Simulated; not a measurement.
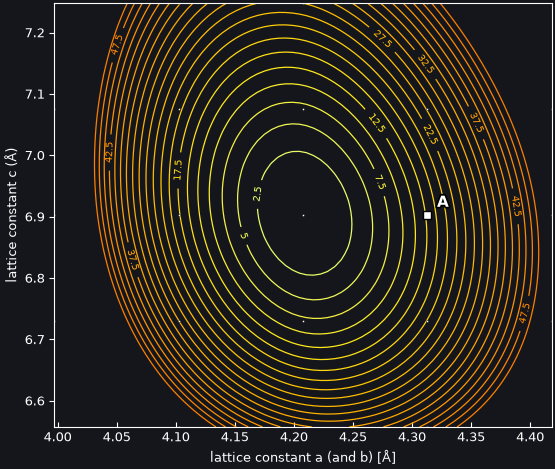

InP (P6_3mc, No. 186; 4 atoms in the cell). 
- The energy is mapped over the lattice constants a and c of the conventional cell.
- The first coordinate is: lattice constant a (and b); the second: lattice constant c.
- Nothing is relaxed (fractional coordinates fixed).
- Grid: 5 × 5 points.
- Energies are in meV/atom, from the lowest grid point.
- The band gap closes in part of the range.
- Computed with DFT PBE, scalar-relativistic, plane waves, PAW. Settings: cutoff 420 eV, k-mesh 9×9×6 in the order of the run's cell vectors, gaussian smearing 0.05 eV, no spin polarisation.

Drawn: contour lines labelled in meV/atom (none above 50), dots at the grid points, the point A. Between grid points the surface is interpolated.

> Which way does the force act at A, and how strong is it?

A, at lattice constant a (and b) = 4.313 Å, lattice constant c = 6.902 Å, is not a stationary point. The computed force is 280 meV/atom for each Å towards smaller values of lattice constant a (and b) and 18 meV/atom for each Å towards smaller values of lattice constant c.

PAW datasets: the set soft_1.

Run time: the run behind this (4 atoms in its input) took 9 min on one thread of Arm Neoverse N1. The command was `dft run input.yaml --threads 1 --pin off --max-ram 2048MiB --backend cpu --events-out ev --progress --plain --runs-dir out`. The host was shared, so the time is rough. The program was a development build.
